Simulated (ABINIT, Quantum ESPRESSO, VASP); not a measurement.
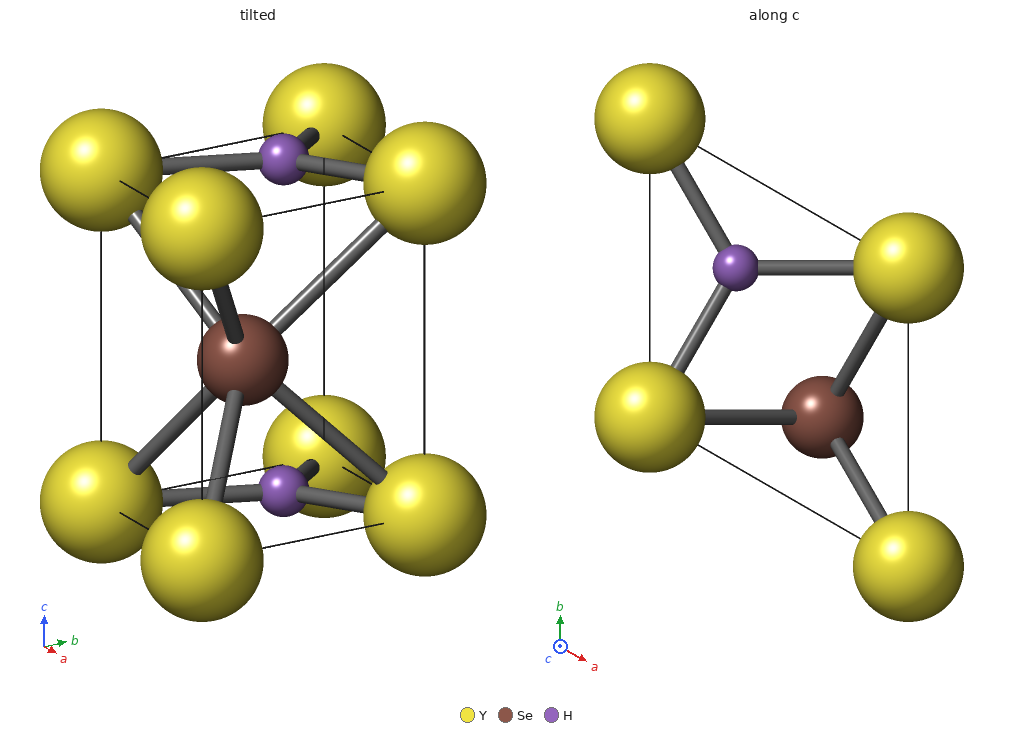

YHSe, space group P-6m2 (No. 187), a = 3.841 Å, b = 3.841 Å, c = 3.916 Å, α = 90.00°, β = 90.00°, γ = 120.00°. Shown here is a ball-and-stick view of the crystal, taken slightly off an axis and along the c axis. The parallelepiped is the conventional unit cell. The cell is a structure listed in the Materials Project. It needn't be the stable form of this composition.

One fixed geometry in three programs or potential sets. Alike in all runs: functional PBE; k mesh 8 × 8 × 7 on the run's cell of 3 atoms; occupations fermi-dirac, width 0.05 eV; no spin polarisation; no spin-orbit coupling.

| program | gap (eV) | pressure (GPa) |
| --- | --- | --- |
| VASP (PBE potentials, release 64 Y_sv, Se, H) | 1.59 | 0.1 |
| ABINIT (JTH PAW PBE v2.0) | 1.59 | 0.2 |
| Quantum ESPRESSO (SSSP 1.3 efficiency) | ? | ? |

Question: What does Quantum ESPRESSO (SSSP 1.3 efficiency) give?

Answer: A gap of 1.59 eV and a pressure of 0.1 GPa. The other rows span 1.59 to 1.59 eV and 0.1 to 0.2 GPa.

Question: Is this cell larger or smaller than the equilibrium cell of this functional?

Answer: Neither by much: all pressures given lie within 0.3 GPa of zero (0.1 to 0.2 GPa), near the error of finite cutoffs.

Gaps are the least found on the k-mesh; a mesh with odd divisions misses some points on the zone boundary, so where the band edges lie there the true gap is smaller. Plane-wave pressures hold the error of each finite cutoff.

Wall times with 3 atoms in the input: PBE single point in Quantum ESPRESSO, 32 s on one thread of Arm Neoverse V2. Time covers all that its run computed. The hosts were shared with other jobs. Quantum ESPRESSO was version 7.5.
